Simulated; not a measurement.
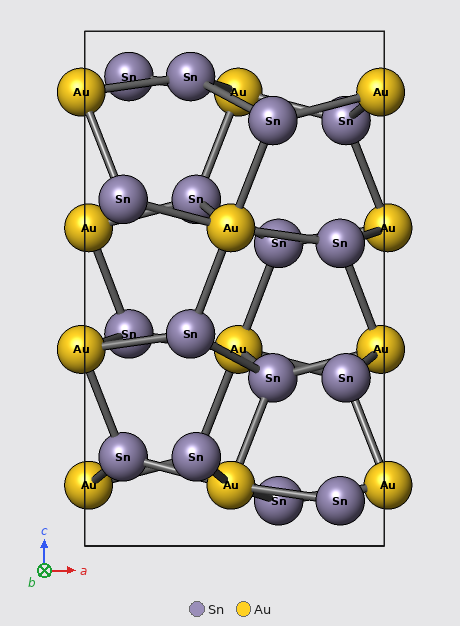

The image is a ball-and-stick drawing of a crystal, viewed along the b axis. The parallelepiped is the conventional unit cell.

The box has a = 7.04 Å, b = 7.18 Å, c = 12.10 Å, α = 90.00°, β = 90.00°, γ = 90.00°.

Pairs joined by sticks: Au–Sn up to 3.13 Å, Sn–Sn up to 3.20 Å (cut-off distances).

The composition is Sn$_{2}$Au.

> How many neighbours does Sn have, and of what kind?

Three Au and one Sn (about 2.8 to 2.9 Å to Au, 3.0 Å to Sn).

> Describe the bonded network.

The bonds build a three-dimensional framework.

The structure comes from a structure as deposited in the Crystallography Open Database. The structure drawn was relaxed with the program, DFT PBE, scalar-relativistic, plane waves, PAW.

Timing: the PBE cell relaxation behind this (24 atoms in its input) took 13 min of wall time on 4 threads of Intel Xeon at 2.7 GHz, with a peak memory of 5.6 GiB. The host was shared, so the time is rough. The program was a development build.
